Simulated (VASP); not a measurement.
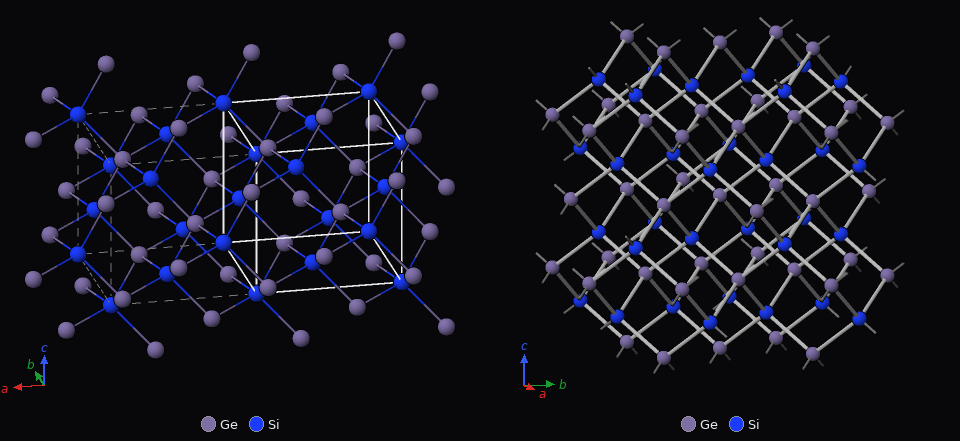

Left: the structure. Right: its underlying net. Nodes are coloured by element. Edges to nodes outside the piece are drawn as stubs.

The compound is SiGe (space group F-43m, No. 216), taken as a cell listed in the Materials Project, as set up for an electronic-structure calculation.

Bonds are taken as Ge–Si below 2.7 Å; no other contact counts. Atoms with one bond or none are removed and atoms with two bonds are replaced by edges, until no such atom is left.

The result is a uninodal 4-connected, three-periodic net: Ge and Si are 4-connected nodes. It is the dia net, known from diamond, zinc blende and cristobalite. It is a single net, without interpenetration.

```csv
node,links,point symbol,coordination sequence
Ge and Si,4,6⁶,4 12 24 42 64 92 124 162 204 252
```

The PBE single point behind this (2 atoms in its input) took 11 s on one MPI rank of AMD EPYC 9R45 (Zen 5). Launch command: `mpirun -np 1 vasp_std > vasp.out`. The host was shared with other jobs, which can slow a run.
